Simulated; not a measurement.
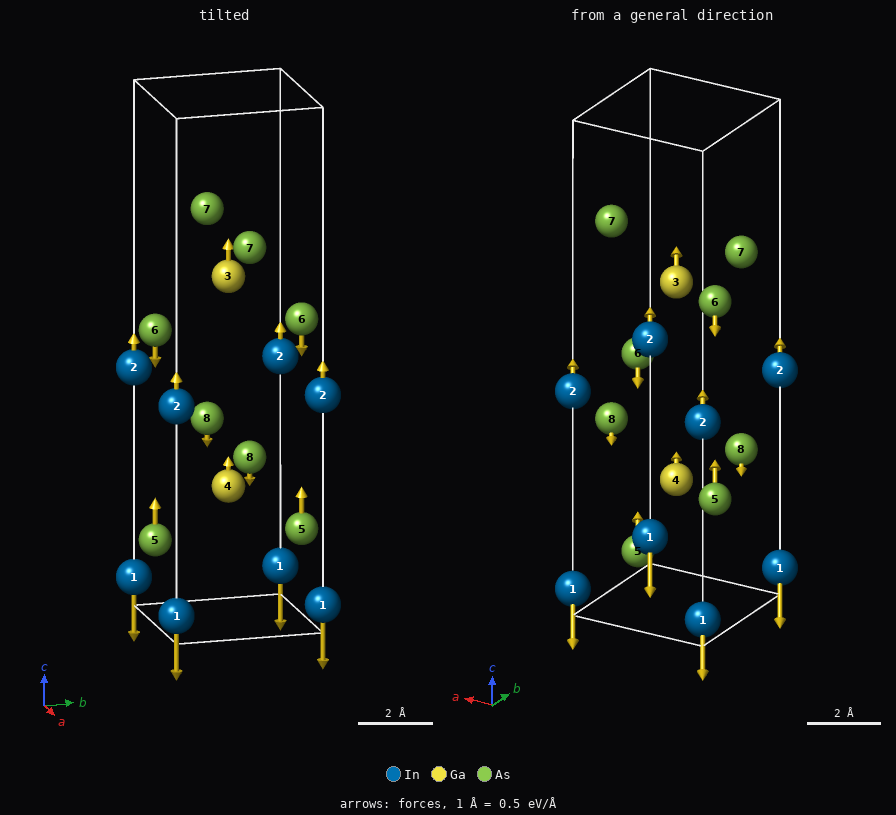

This spheres-only model is shown slightly off an axis and from a general direction. Thin lines show the simulation cell, with boundary atoms drawn in all their periodic places. The arrows are the computed forces on the atoms.

System: InGaAs₂. Results below were computed with an electronic-structure code, DFT r2SCAN, scalar-relativistic, plane waves, PAW; the settings were a cutoff energy of 500 eV, an 8×8×3 mesh of k-points, Gaussian smearing of 0.03 eV, no spin polarisation.

Q: Would an optimiser stop at this geometry?

A: No. The atoms still feel forces of up to about 0.69 eV/Å, far above a usual threshold of 0.01 to 0.03 eV/Å.

Q: Where does the largest force act?

A: In1, about 0.69 eV/Å.

The initial geometry was a structure listed in the Materials Project. The crystal was then opened or pressed together across a cut. A calculation with the program used it as input.

The r2SCAN single point behind this (8 atoms in its input) needed 64 s of wall time on 2 threads of Intel Xeon Platinum 8488C (Sapphire Rapids), with a peak memory of 1.5 GiB. The host was shared, and the program was a development build.
